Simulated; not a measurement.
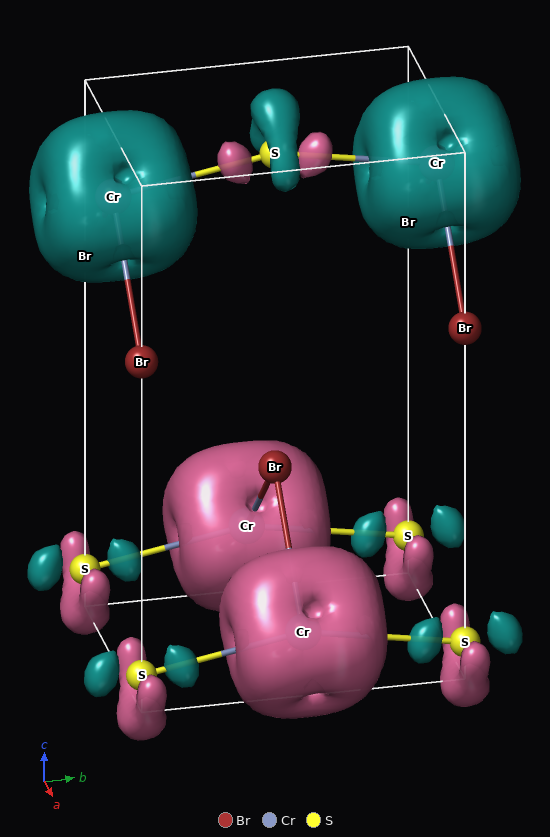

Figure. CrSBr. Isosurfaces of the spin density (up minus down) at +0.04 (teal) and −0.04 e/Å³ (pink), seen at an oblique angle. Sticks mark near contacts.

Space group Pmmn (the run itself found Pmm2); a cell that goes back to a database of computed crystals (as listed there, or changed since), not necessarily the ambient phase; started from the CrSBr prototype, which need not be the ambient phase; the SCF solution may not be the lowest one; the program warned that another magnetic order may lie lower; spin-polarised.

The calculation used DFT r2SCAN, scalar-relativistic, plane waves, PAW.

In a PAW calculation such maps are meaningful between the atoms, not at the nuclei.

Q: Where is the spin, and how is it ordered?

A: The largest spin moments sit on Cr: +2.7 μB and −2.7 μB in one cell of 6 atoms: antiferromagnetic in this solution, which needn't be the ground state, with some nearest magnetic neighbours parallel and some opposed. The cell of the calculation (6 atoms) carries 0.0 μB of net spin moment.

A run of the r2SCAN single point behind this (6 atoms in its input) took 77 s of wall time on 4 threads of Arm Neoverse V2, with a peak memory of 1.1 GiB. Command: `dft run input.yaml --threads 4 --pin off --max-ram 7168MiB --backend cpu --events-out ev --progress --plain --runs-dir out`. The host was shared, and the program was a development build.
